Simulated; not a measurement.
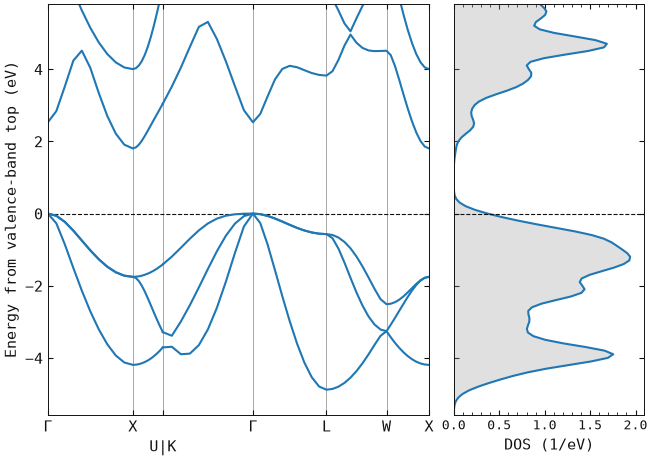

Band structure and density of states. Energies are counted from the top of the valence band. The DOS curve is built from the levels of the k mesh with Gaussians 0.55 eV wide, which also blur the band edges; ripples of that width can come from the mesh.

Question: Which of these calculations gave it?
A. LuNiC₂, space group Amm2, 4 atoms in the primitive cell (a = 3.45 Å, b = 3.70 Å, c = 3.70 Å, α = 74.00°, β = 90.00°, γ = 90.00°); revPBE
B. rocksalt MgSe, space group Fm-3m (No. 225), 2 atoms in the primitive cell, relaxed with r2SCAN (cubic a = 5.473 Å); PBE
C. EuZn₂P₂, space group P-3m1 (No. 164), 5 atoms in the cell (a = 4.064 Å, c = 6.911 Å (hexagonal axes)); BLYP
D. CsCl-type TlCl, space group Pm-3m (No. 221), 2 atoms in the cell, relaxed with r2SCAN+rVV10 (cubic a = 3.794 Å); PBE

Answer: B. A semiconductor. The gap along this path is 1.80 eV and indirect, from the valence-band top at Γ to the conduction-band bottom at X; the smallest direct gap is 2.53 eV, at Γ. Three bands meet at the valence-band top at Γ: it is triply degenerate (spin aside). The top valence band spans 2.5 eV and the lowest conduction band 3.5 eV. A face-centred cubic lattice: the path Γ–X–U|K–Γ–L–W–X runs through the special points of its Brillouin zone.

Level of theory: PBE, built-in PAW set, no spin polarisation, no spin-orbit coupling, 8×8×8 k mesh, 420 eV cutoff.

Spin-orbit coupling is left out, which matters for Se. LDA, GGA and most meta-GGA functionals understate gaps.

Wall times: PBE band structure (2 runs, 2 atoms), 0.9 to 2.4 s each on 2 threads; BLYP band structure (5 atoms), 62 s on 2 threads; revPBE band structure (4 atoms), 94 s on one thread. They ran on various Arm Neoverse and Intel Xeon processors (where recorded). Each time covers all that its run computed. Some hosts were shared, and the program was a development build.
